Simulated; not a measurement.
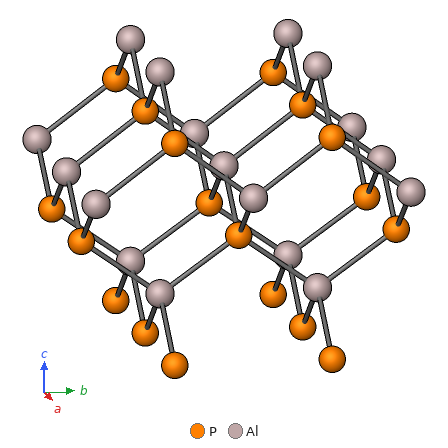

System: B on a slab of content AlP. The picture shows the clean slab (repeated in the plane, vacuum cut away).

Starting cell:
```
CELL_PARAMETERS angstrom
3.87390 0.00000 0.00000
0.00000 3.87390 0.00000
0.00000 0.00000 23.84820
ATOMIC_POSITIONS crystal
P 0.00000 0.50000 0.35642
Al 0.50000 0.50000 0.41385
P 0.50000 0.00000 0.47128
Al 0.00000 0.00000 0.52645
P 0.00000 0.50000 0.58639
Al 0.50000 0.50000 0.64357
```

One of the inputs:
```
crystal:
  lattice:
    - [3.8738995426, 0.0, 0.0]
    - [0.0, 3.8738995426, 0.0]
    - [0.0, 0.0, 25.8481515905]
  atoms:
    - { symbol: P, position: [0.0, 0.5, 0.3288436301] }
    - { symbol: Al, position: [0.5, 0.5, 0.3818311837] }
    - { symbol: P, position: [0.5, 0.0, 0.4348187373] }
    - { symbol: Al, position: [0.0, 0.0, 0.4857161761] }
    - { symbol: P, position: [0.0, 0.5, 0.5410221779] }
    - { symbol: Al, position: [0.5, 0.5, 0.5937737994] }
    - { symbol: B, position: [0.0, 1.0, 0.5651450598], spin: 1.0 }
basis:
  ecutwfc: 500
kpoints:
  mp_grid: { grid: [7, 7, 1] }
hamiltonian:
  xc: r2scan
scf:
  occupations: { method: gaussian, width: 0.05 }
output:
  forces: true
  eigenvalues: true
  populations: true
  write_density: true
  write_potential: true
  elf: true
  volumetric_format: npy
magnetization:
  spin_polarized: true
relax:
  adjacent_minimum: "off"
  f_tol: 0.03
  max_steps: 70
  constraints: [{ sites: [0, 1, 2] }]
efield:
  axis: 3
  dipole_correction: true
  ramp_width: 0.04
```

Launched with:
```bash
dft run input.yaml --threads 2 --pin off --max-ram 5120MiB --backend cpu --events-out ev --progress --plain --runs-dir out
```

Method: adsorption at several starting sites on a slab cut from the named crystal, one adsorbate a surface cell, the lower planes held, the adsorption energy counts from the clean slab and the free, spin-polarised adsorbate, negative where bound, plane waves with PAW datasets, Γ-centred k mesh. Level: r2SCAN, collinear spin.

```
                   setting             value
           crystal formula               AlP
crystal space group number               216
            Miller index h                 1
            Miller index k                 0
            Miller index l                 0
                 top plane                Al
              bottom plane                 P
                    planes                 6
              surface cell            (1, 1)
     slab thickness as cut            6.85 Å
                    vacuum              17 Å
              surface area          15.01 Å²
               wave cutoff            500 eV
                    k mesh             7×7×1
               occupations          Gaussian
            smearing width           0.05 eV
                  boundary  dipole corrected
                 adsorbate                 B
```

Sites are named by a rule of distances and placed in fractions of the cell vectors a and b; the slab's top layers relax too; key: 1 = top site at (0.50, 0.50); 2 = hollow site at (0.00, 0.00); 3 = bridge site at (0.50, 0.00).

Describe the result: the adsorption energy of each starting site.

Among these starts the lowest is no. 3, at −4.212 eV; the next, no. 2, is 0.689 eV higher.

```json
{"starting site": "no. 1", "adsorption energy (eV)": "-2.617", "height over highest slab atom (Å)": "2.072", "dipole change (e Å)": "-0.015"}
{"starting site": "no. 2", "adsorption energy (eV)": "-3.523", "height over highest slab atom (Å)": "-0.756", "dipole change (e Å)": "0.013"}
{"starting site": "no. 3", "adsorption energy (eV)": "-4.212", "height over highest slab atom (Å)": "0.683", "dipole change (e Å)": "0.060"}
```

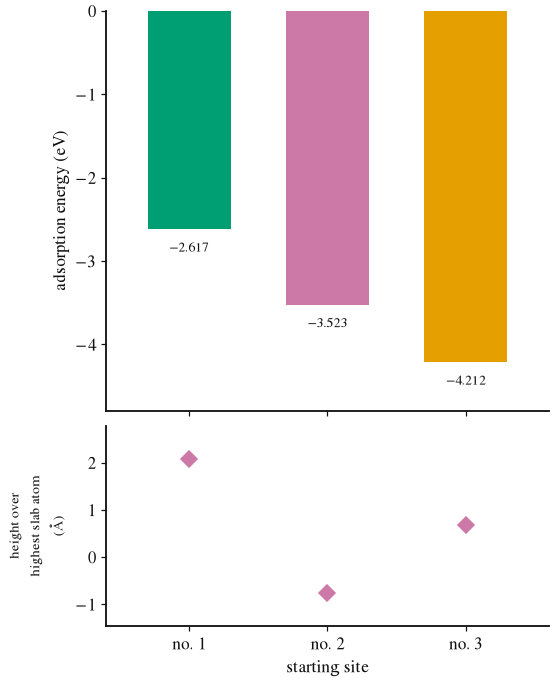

Keep in mind: state may not be the lowest; xc potential rough in thin density.

Run times: 4 timed runs behind this (r2SCAN relaxation; inputs of 6 to 7 atoms) took 2 to 4 min of wall time each, on 2 threads of Intel Xeon Platinum 8259CL (Skylake/Cascade Lake) or Intel Xeon Platinum 8488C (Sapphire Rapids). The hosts were shared, and the program was a development build.
